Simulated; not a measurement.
A series of calculations on Ti

**1. Relaxation**

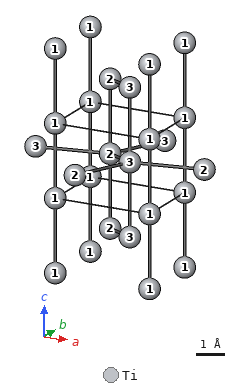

This is the input geometry for a relaxation of crystalline Ti (set up in P-3m1). A ball-and-stick model of the cell of the calculation, seen slightly off an axis.

Case: strained and moved within a subgroup, then relaxed.

Method: DFT PBE, scalar-relativistic, plane waves, PAW.

Input file:
```yaml
crystal:
  lattice:
    - [4.9145409915, 0.0, 0.0]
    - [-2.4572704957, 4.2561173466, 0.0]
    - [0.0, 0.0, 2.7867051127]
  atoms:
    - { symbol: Ti, position: [0.0, 0.0, 0.0] }
    - { symbol: Ti, position: [0.3333333333, 0.6666666667, 0.4739991716] }
    - { symbol: Ti, position: [0.6666666667, 0.3333333333, 0.5260008284] }
basis:
  ecutwfc: 420
kpoints:
  mp_grid: { grid: [9, 9, 14] }
hamiltonian:
  xc: pbe
scf:
  occupations: { method: gaussian, width: 0.1 }
output:
  forces: true
  stress: true
  eigenvalues: true
relax:
  adjacent_minimum: "off"
  f_tol: 0.02
  max_steps: 40
```

Command:
```bash
dft run input.yaml --threads 1 --pin off --max-ram 1331MiB --backend cpu --events-out ev --progress --plain --runs-dir out
```

Q: Predict the outcome.

A: After 1 accepted move (2 points after the start) the energy has fallen by 5.2 meV per atom. Largest force component: 0.21 eV/Å at the start, 0.0051 eV/Å at the end. The line search rejected the trial step at point 1 of the run, counted from 0. The largest moves, 0.071 Å, are those of Ti2 and Ti3. Ti2 goes along +c. The cell stays as it was. Some distances before and after: Ti1–Ti2 3.194 → 3.162 Å, Ti1–Ti2 (another image) 3.130 → 3.160 Å. Among the angles between lasting bonds that change: Ti2–Ti3–Ti3 87.1° → 89.9°, Ti2–Ti3–Ti3 92.9° → 90.1°. The space group (tolerance 0.01 Å) goes from P-3m1 (No. 164) to P6/mmm (No. 191).

The end point in the same view:

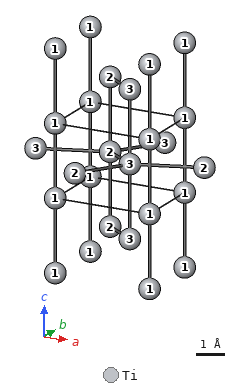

**2. A change**

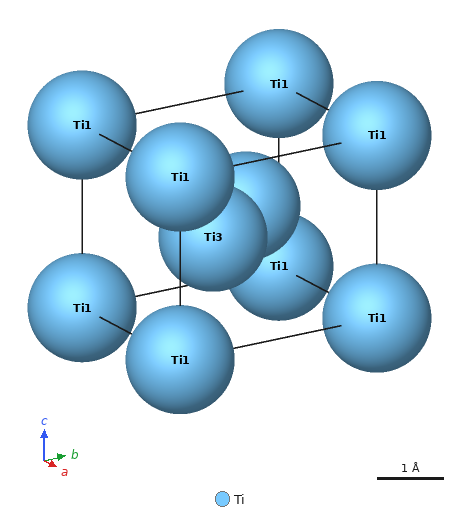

This is a crystal of Ti (set up in P6/mmm) in its unrelaxed database cell. Style: spheres-only. Shown: the cell of the calculation, slightly off an axis.

Method: DFT PBE, scalar-relativistic, plane waves, PAW. Set-up: plane-wave cutoff 420 eV; k-point mesh 12 × 12 × 14; occupations gaussian; smearing width 0.1 eV; no spin polarisation.

Change: The cell is strained by +1.2 % along c and −0.3 % across it (volume +0.6 %), the atoms keeping their fractional coordinates. No relaxation follows.

**What does the calculation give for the changed structure?**

Energy change: +1.4 meV per atom. Pressure: 0.8 GPa before, 0.1 GPa after. The principal stresses (compression positive) are −1.8 GPa along c and 1.1 GPa across it. All forces vanish by symmetry. Near-neighbour distances before and after: Ti–Ti 2.826 → 2.860 Å, Ti–Ti 2.637 → 2.629 Å. The space group, which depends on the tolerance, stays P6/mmm (No. 191).

**3. A change**

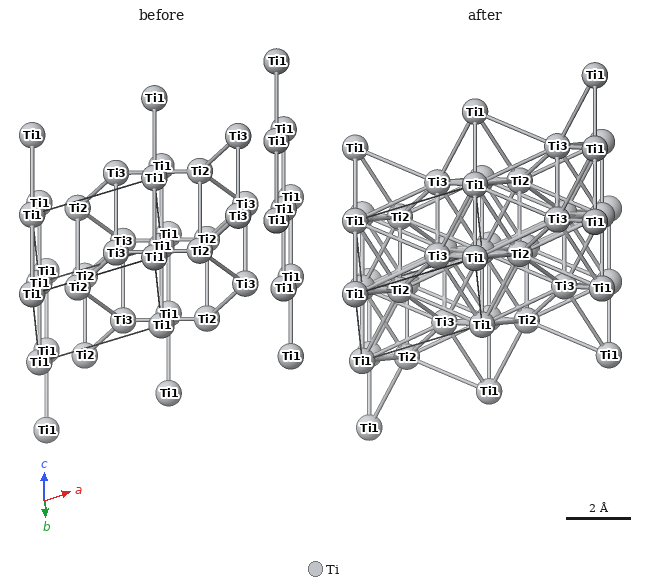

Left: a symmetric starting cell of Ti. Right: the same structure after one change, at the same scale. The picture is a ball-and-stick view of the cell of the calculation, repeated 2 × 2 × 2 with one cell outlined, seen from a free direction.

All numbers below come from DFT r2SCAN, scalar-relativistic, plane waves, PAW. Settings: plane-wave cutoff 500 eV; k-point mesh 12 × 12 × 14; occupations gaussian; smearing width 0.1 eV; no spin polarisation.

Q: Which change leads from the left to the right?

A: The cell is strained by −7.9 % along c and −1.9 % across it (volume −11.3 %), the atoms keeping their fractional coordinates. No relaxation follows. The starting cell wasn't computed here and needn't be at equilibrium, so the pressure needn't be due to the change alone.

Q: What does the change do?

A: Near-neighbour distances before and after: Ti–Ti 2.826 → 2.603 Å, Ti–Ti 2.992 → 2.896 Å, Ti–Ti 2.637 → 2.587 Å. The space group, which depends on the tolerance, stays P6/mmm (No. 191). The pressure is 18.2 GPa (not all of it need come from the change, since the unchanged cell can be under pressure at this level too). The principal stresses (compression positive) are 30.0 GPa along c and 12.3 GPa across it. All forces vanish by symmetry.

**4. Distortion**

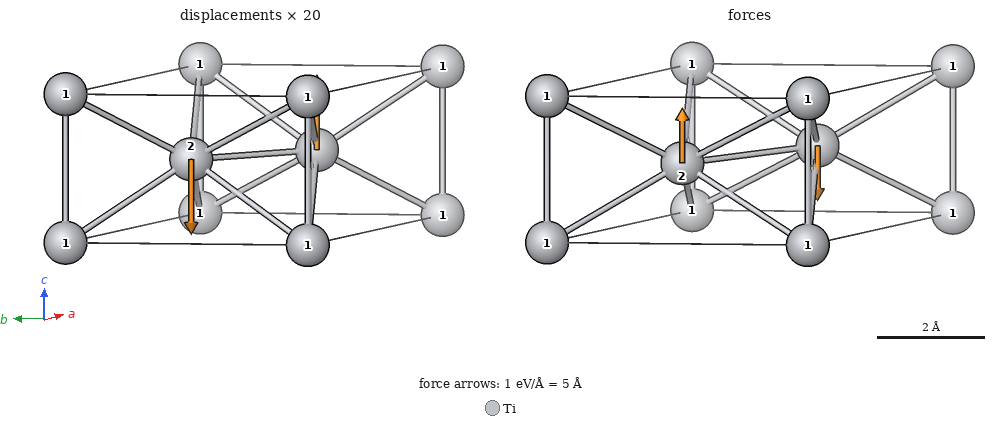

Left: crystalline Ti (set up in P6/mmm) in its unrelaxed database cell, with orange arrows for the displacements applied to it (without the part that the change of the cell carries along). Right: the displaced structure with the computed forces. Besides, the cell is strained by −1.4 % along c and +7.6 % across it (volume +14.2 %). Style: ball-and-stick. Shown: the cell of the calculation, from a free direction.

Level of theory: DFT PBE, scalar-relativistic, plane waves, PAW. Set-up: plane-wave cutoff 420 eV; occupations gaussian; smearing width 0.1 eV; no spin polarisation. The k-mesh is chosen for each cell (12×12×14, 9×9×14).

> Where do the forces point?

Atoms are displaced by 0.07 Å relative to the cell. No relaxation follows. It costs 136 meV per atom. (The two runs use different k-meshes.) The pressure goes from 0.8 to −10.5 GPa. The principal stresses (compression positive) are −2.8 GPa along c and −14.4 GPa across it. The largest forces, 0.21 eV/Å, act on 2 Ti atoms of the calculation's cell. The forces point straight back along the displacements (cosine −1.00). Among the bonded contacts that change: Ti–Ti 2.637 → 2.841 Å, Ti–Ti 2.992 → 3.130 to 3.194 Å, Ti–Ti 2.826 → 2.787 Å. The space group (tolerance 0.01 Å) goes from P6/mmm (No. 191) to P-3m1 (No. 164).

Wall time of the runs with 3 atoms in the input: PBE single point (3 runs), 14 to 21 s each; r2SCAN single point, 40 s; PBE relaxation, 54 s. They ran on one thread of Arm Neoverse N1. The times give a sense of scale, and aren't a controlled comparison. The hosts were shared with other jobs. The program was a development build.
